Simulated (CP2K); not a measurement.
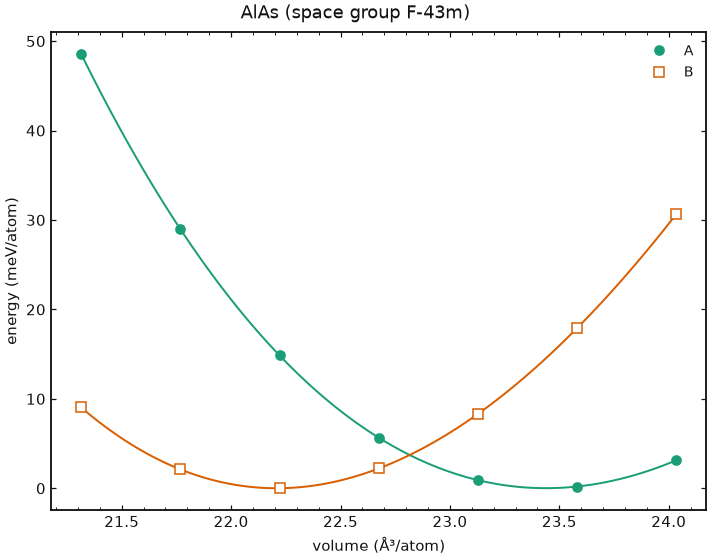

Plotted: energy against volume, with one curve for each functional, for AlAs (space group F-43m). The labels are replaced by letters. In alphabetical order the cases are: LDA; PBEsol.

Computed with CP2K 2026.2: DFT in Gaussian orbitals with a plane-wave density, no spin polarisation; energies at scaled volumes of the given cell, shape and fractions fixed, counted from the fit's minimum, third-order Birch-Murnaghan fit. All runs: no spin polarisation.

- k mesh: 8×8×8
- occupations: Fermi–Dirac
- smearing width: 0.05 eV
- density cutoff: 6123 eV

Q: Which letter stands for which functional?

A: A: PBEsol; B: LDA.

Timing: of two timed runs behind this, the shorter took 96 s of wall time and the longer 3 min, on one thread of AMD EPYC 9R45 (Zen 5) or Intel Xeon 6975P-C (Granite Rapids). Shared hosts.
